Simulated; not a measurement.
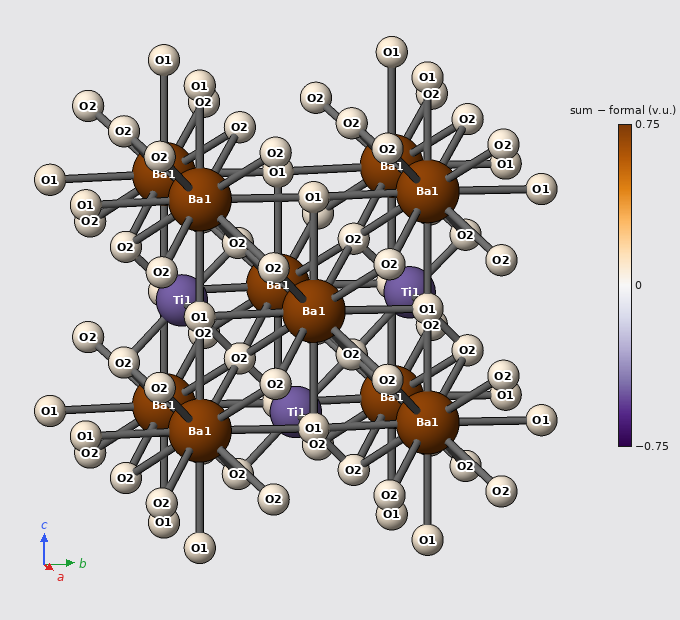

Atoms of BaTiO₃ (Amm2, No. 38) coloured by their computed bond-valence sum less the size of their formal valence (view slightly off an axis).

Bond valence s = exp((R0 − d)/b), R0 fitted to published crystal structures with b = 0.37 Å, summed over all anions within 5 Å; R0 in Å: Ba2+–O 2.279; Ti4+–O 1.801.

Source of the atomic positions: a calculation's input that goes back to an entry of the Crystallography Open Database (an earlier step may have relaxed or displaced it).

```yaml
crystal:
  lattice:
    - [3.98410, 0.00000, 0.00000]
    - [0.00000, 5.67410, 0.00000]
    - [0.00000, 0.00000, 5.69160]
  atoms:
    - { symbol: Ba, position: [0.00000, 0.00000, 0.00000] }
    - { symbol: Ti, position: [0.50000, 0.50000, 0.00790] }
    - { symbol: O, position: [0.00000, 0.50000, 0.99210] }
    - { symbol: O, position: [0.50000, 0.25440, 0.24811] }
    - { symbol: O, position: [0.50000, 0.74560, 0.24811] }
    - { symbol: Ba, position: [0.00000, 0.50000, 0.50000] }
    - { symbol: Ti, position: [0.50000, 0.00000, 0.50790] }
    - { symbol: O, position: [0.00000, 0.00000, 0.49210] }
    - { symbol: O, position: [0.50000, 0.75440, 0.74811] }
    - { symbol: O, position: [0.50000, 0.24560, 0.74811] }
```

Site labels: Ba1 at 0.000, 0.000, 0.000; Ti1 at 0.500, 0.500, 0.008; O1 at 0.000, 0.500, 0.992; O2 at 0.500, 0.254, 0.248.

> Which site departs most from its formal valence?

Ba1, whose sum is 2.70 against 2: by this sum it is overbonded.

> Give the sums of all sites.

| site | x, y, z | formal valence | bond-valence sum | difference |
| --- | --- | --- | --- | --- |
| Ba1 | 0.000, 0.000, 0.000 | +2 | 2.70 | 0.70 |
| Ti1 | 0.500, 0.500, 0.008 | +4 | 3.51 | -0.49 |
| O1 | 0.000, 0.500, 0.992 | −2 | 2.08 | 0.08 |
| O2 | 0.500, 0.254, 0.248 | −2 | 2.07 | 0.07 |

> Is the structure strained by this measure?

The global instability index (root mean square of the differences over all atoms) is 0.39 v.u.: above 0.2, which by the usual rule of thumb marks a strained structure, or a parameter that doesn't suit the bond. The cell was not relaxed for this table, and a volume that is off by a few per cent shifts all sums together.

Timing: the run behind this (5 atoms in its input) took 80 s on 2 threads (processor not recorded). The program was a development build.
